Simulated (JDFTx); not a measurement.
Single-point calculation at one volume of an equation of state, with input and output: BN

- system: BN (P6₃/mmc, 4 atoms in the cell)
- method: Kohn-Sham DFT of a periodic cell, PBEsol, PseudoDojo-SR-PBEsol-0.4.1-standard, no spin polarisation (JDFTx 1.7.0 (patched build))

The structure derives from an entry of the Crystallography Open Database. It belongs to a series of runs on one base structure; here: volume scaled by 1.02.

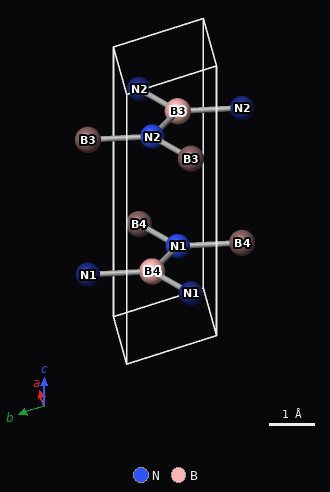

Figure 1. The structure (ball-and-stick view of the cell of the calculation, seen at an oblique angle; neighbours outside the cell are drawn fainter; atoms are numbered from 1 in the order of the input). An atom can appear more than once, as a periodic image.

## Key numbers

| quantity | value |
| --- | --- |
| outcome | converged |
| space group (tolerance 0.01 Å) | P6₃/mmc (194) |
| electrons treated | 16 |
| free energy | −701.6570 eV |
| gap on the k-point mesh | 4.19 eV |
| pressure | −2.23 GPa |
| largest force (length of the vector) | under 0.001 eV/Å |
| hardware | 1 thread of Arm Neoverse V2, 24 GiB of memory available, shared host |
| wall time | 1.8 min |
| peak memory | 0.19 GiB |

## The input
```
lattice \
    4.7522551351    -2.3761275677     0.0000000000 \
    0.0000000000     4.1155736724     0.0000000000 \
    0.0000000000     0.0000000000    12.6227021424
coords-type Lattice
ion N      0.6666666667     0.3333333333     0.2500000000 1
ion N      0.3333333333     0.6666666667     0.7500000000 1
ion B      0.6666666667     0.3333333333     0.7500000000 1
ion B      0.3333333333     0.6666666667     0.2500000000 1

ion-species pseudo/N.upf
ion-species pseudo/B.upf
elec-cutoff 42 336
elec-ex-corr gga-PBEsol
kpoint-folding 12 12 4
elec-smearing Fermi 0.0018374661
elec-n-bands 14
electronic-SCF nIterations 100 energyDiffThreshold 1e-09
electronic-minimize nIterations 30 energyDiffThreshold 1e-7
forces-output-coords Cartesian

dump-name run.$VAR
dump End Ecomponents EigStats BandEigs Kpoints Forces Stress ElecDensity Dtot KEdensity
```

Command:
```bash
jdftx -c 1 -i BN.in -o BN.out
```

## Output
```
*************** JDFTx 1.7.0 (patched build) ***************

Input parsed successfully to the following command list (including defaults):
[... the input with its defaults ...]

---------- Setting up symmetries ----------

Found 24 point-group symmetries of the bravais lattice
Found 24 space-group symmetries with basis
Applied RMS atom displacement 2.74372e-10 bohrs to make symmetries exact.

---------- Initializing the Grid ----------
R =
[      4.75226     -2.37613            0  ]
[            0      4.11557            0  ]
[            0            0      12.6227  ]
unit cell volume = 246.878
G =
[    1.32215   0.763343         -0  ]
[          0    1.52669          0  ]
[          0         -0   0.497769  ]
Minimum fftbox size, Smin = [  40  40  108  ]
Chosen fftbox size, S = [  40  40  108  ]

---------- Initializing tighter grid for wavefunction operations ----------
R =
[      4.75226     -2.37613            0  ]
[            0      4.11557            0  ]
[            0            0      12.6227  ]
unit cell volume = 246.878
G =
[    1.32215   0.763343         -0  ]
[          0    1.52669          0  ]
[          0         -0   0.497769  ]
Minimum fftbox size, Smin = [  28  28  76  ]
Chosen fftbox size, S = [  28  28  80  ]

---------- Exchange Correlation functional ----------
Initalized PBEsol GGA exchange.
Initalized PBEsol GGA correlation.

---------- Setting up pseudopotentials ----------
Width of ionic core gaussian charges (only for fluid interactions / plotting) set to 0

Reading pseudopotential file 'pseudo/N.upf':
  'N' pseudopotential, 'PBESOL' functional
  Generated using ONCVPSP code by D. R. Hamann
  5 valence electrons, 2 orbitals, 4 projectors, 1001 radial grid points, with lMax = 1
    2S    l: 0   occupation:  2.0   eigenvalue: -0.678237
    2P    l: 1   occupation:  3.0   eigenvalue: -0.258576
  Core radius for overlap checks: 1.31 bohrs.

Reading pseudopotential file 'pseudo/B.upf':
  'B' pseudopotential, 'PBESOL' functional
  Generated using ONCVPSP code by D. R. Hamann
  3 valence electrons, 2 orbitals, 4 projectors, 1001 radial grid points, with lMax = 1
    2S    l: 0   occupation:  2.0   eigenvalue: -0.344017
    2P    l: 1   occupation:  1.0   eigenvalue: -0.130657
  Core radius for overlap checks: 1.18 bohrs.

Initialized 2 species with 4 total atoms.

Folded 1 k-points by 12x12x4 to 576 k-points.

---------- Setting up k-points, bands, fillings ----------
Reduced to 57 k-points under symmetry.
Computing the number of bands and number of electrons
Calculating initial fillings.
nElectrons:  16.000000   nBands: 14   nStates: 57

----- Setting up reduced wavefunction bases (one per k-point) -----
average nbasis = 3208.807 , ideal nbasis = 3209.596

---------- Setting up ewald sum ----------
Optimum gaussian width for ewald sums = 1.986373 bohr.
Real space sum over 1183 unit cells with max indices [  6  6  3  ]
Reciprocal space sum over 2783 terms with max indices [  5  5  11  ]

---------- Allocating electronic variables ----------
Initializing wave functions:  linear combination of atomic orbitals
N pseudo-atom occupations:   s ( 2 )  p ( 3 )
B pseudo-atom occupations:   s ( 2 )  p ( 1 )
	FillingsUpdate:  mu: +0.276395176  nElectrons: 16.000000
LCAOMinimize: Iter:   0  F: -25.5236350901025020  |grad|_K:  4.949e-03  alpha:  1.000e+00
	FillingsUpdate:  mu: +0.223173512  nElectrons: 16.000000
LCAOMinimize: Iter:   1  F: -25.6110613799463458  |grad|_K:  5.664e-04  alpha:  3.728e-01  linmin: -5.222e-01  cgtest:  9.467e-01
LCAOMinimize: Encountered beta<0, resetting CG.
[... 6 lines of inner loops ...]
LCAOMinimize: Iter:   4  F: -25.6121746383927764  |grad|_K:  3.351e-07  alpha:  4.187e-01  linmin:  2.544e-05  cgtest: -1.361e-04
	FillingsUpdate:  mu: +0.212503578  nElectrons: 16.000000
LCAOMinimize: Iter:   5  F: -25.6121746392484191  |grad|_K:  7.796e-09  alpha:  9.255e-01  linmin:  1.006e-02  cgtest: -2.727e-02
LCAOMinimize: Converged (|Delta F|<1.000000e-06 for 2 iters).

-------- Electronic minimization -----------
Will mix electronic density at each iteration.
	FillingsUpdate:  mu: +0.212503578  nElectrons: 16.000000
	FillingsUpdate:  mu: +0.203697973  nElectrons: 16.000000
SCF: Cycle:  0   F: -25.776691706308434   dF: -1.645e-01   |Residual|: 1.378e-01   |deigs|: 6.496e-02
	FillingsUpdate:  mu: +0.212987387  nElectrons: 16.000000
SCF: Cycle:  1   F: -25.782931074314213   dF: -6.239e-03   |Residual|: 7.307e-02   |deigs|: 1.782e-02
	FillingsUpdate:  mu: +0.220699195  nElectrons: 16.000000
SCF: Cycle:  2   F: -25.785365178749188   dF: -2.434e-03   |Residual|: 1.011e-02   |deigs|: 1.647e-02
	FillingsUpdate:  mu: +0.221313360  nElectrons: 16.000000
SCF: Cycle:  3   F: -25.785403429197654   dF: -3.825e-05   |Residual|: 5.657e-03   |deigs|: 1.787e-03
	FillingsUpdate:  mu: +0.222305294  nElectrons: 16.000000
SCF: Cycle:  4   F: -25.785417896993909   dF: -1.447e-05   |Residual|: 1.340e-03   |deigs|: 1.405e-03
	FillingsUpdate:  mu: +0.222475524  nElectrons: 16.000000
SCF: Cycle:  5   F: -25.785419464576208   dF: -1.568e-06   |Residual|: 5.783e-04   |deigs|: 2.975e-04
	FillingsUpdate:  mu: +0.222548170  nElectrons: 16.000000
SCF: Cycle:  6   F: -25.785419795948375   dF: -3.314e-07   |Residual|: 1.175e-04   |deigs|: 1.149e-04
	FillingsUpdate:  mu: +0.222538589  nElectrons: 16.000000
SCF: Cycle:  7   F: -25.785419872975272   dF: -7.703e-08   |Residual|: 4.880e-05   |deigs|: 7.607e-05
	FillingsUpdate:  mu: +0.222539437  nElectrons: 16.000000
SCF: Cycle:  8   F: -25.785419902796963   dF: -2.982e-08   |Residual|: 4.805e-05   |deigs|: 8.149e-05
	FillingsUpdate:  mu: +0.222535704  nElectrons: 16.000000
SCF: Cycle:  9   F: -25.785419913064146   dF: -1.027e-08   |Residual|: 1.546e-05   |deigs|: 7.450e-05
	FillingsUpdate:  mu: +0.222536122  nElectrons: 16.000000
SCF: Cycle: 10   F: -25.785419916843193   dF: -3.779e-09   |Residual|: 1.320e-05   |deigs|: 6.380e-05
	FillingsUpdate:  mu: +0.222536198  nElectrons: 16.000000
SCF: Cycle: 11   F: -25.785419918213528   dF: -1.370e-09   |Residual|: 1.258e-05   |deigs|: 4.997e-05
	FillingsUpdate:  mu: +0.222536045  nElectrons: 16.000000
SCF: Cycle: 12   F: -25.785419918835867   dF: -6.223e-10   |Residual|: 1.966e-05   |deigs|: 5.580e-05
	FillingsUpdate:  mu: +0.222536274  nElectrons: 16.000000
SCF: Cycle: 13   F: -25.785419919104985   dF: -2.691e-10   |Residual|: 8.419e-06   |deigs|: 7.295e-05
SCF: Converged (|Delta E|<1.000000e-09 for 2 iters).

Setting wave functions to eigenvectors of Hamiltonian

# Stress tensor in Cartesian coordinates [Eh/a0^3]:
[  0.000126324            0            0  ]
[            0  0.000126324            0  ]
[            0            0 -2.56238e-05  ]

# Ionic positions in lattice coordinates:
ion N   0.666666666666667   0.333333333333333   0.250000000000000 1
ion N   0.333333333333333   0.666666666666667   0.750000000000000 1
ion B   0.666666666666667   0.333333333333333   0.750000000000000 1
ion B   0.333333333333333   0.666666666666667   0.250000000000000 1

# Forces in Cartesian coordinates:
force N   0.000000000000000   0.000000000000000   0.000000000000000 1
force N   0.000000000000000  -0.000000000000000   0.000000000000000 1
force B  -0.000000000000000  -0.000000000000000   0.000000000000000 1
force B  -0.000000000000000   0.000000000000000   0.000000000000000 1

# Energy components:
   Eewald =      -18.2512602785264804
       EH =        8.1693469953768769
     Eloc =      -24.5471272745547431
      Enl =       -2.1435098864280868
      Exc =       -8.5637472739114973
 Exc_core =        0.9537888678742670
       KE =       18.5970889310646719
-------------------------------------
     Etot =      -25.7854199191049851
       TS =        0.0000000000000002
-------------------------------------
        F =      -25.7854199191049851

IonicMinimize: Iter:   0  F: -25.785419919104985  |grad|_K:        nan
IonicMinimize: None of the convergence criteria satisfied after 0 iterations.

#--- Lowdin population analysis ---
# oxidation-state N -0.377 -0.377
# oxidation-state B +0.430 +0.430

Dumping 'run.eigStats' ...
	eMin: -0.483271 at state 0 ( [ +0.000000 +0.000000 +0.000000 ] spin 0 )
	HOMO: +0.165916 at state 56 ( [ +0.333333 +0.333333 +0.500000 ] spin 0 )
	mu  : +0.222536
	LUMO: +0.319747 at state 18 ( [ +0.000000 +0.500000 +0.000000 ] spin 0 )
	eMax: +0.721627 at state 12 ( [ +0.000000 +0.333333 +0.000000 ] spin 0 )
	HOMO-LUMO gap: +0.153832
	Optical gap  : +0.167921 at state 56 ( [ +0.333333 +0.333333 +0.500000 ] spin 0 )
Done!
```
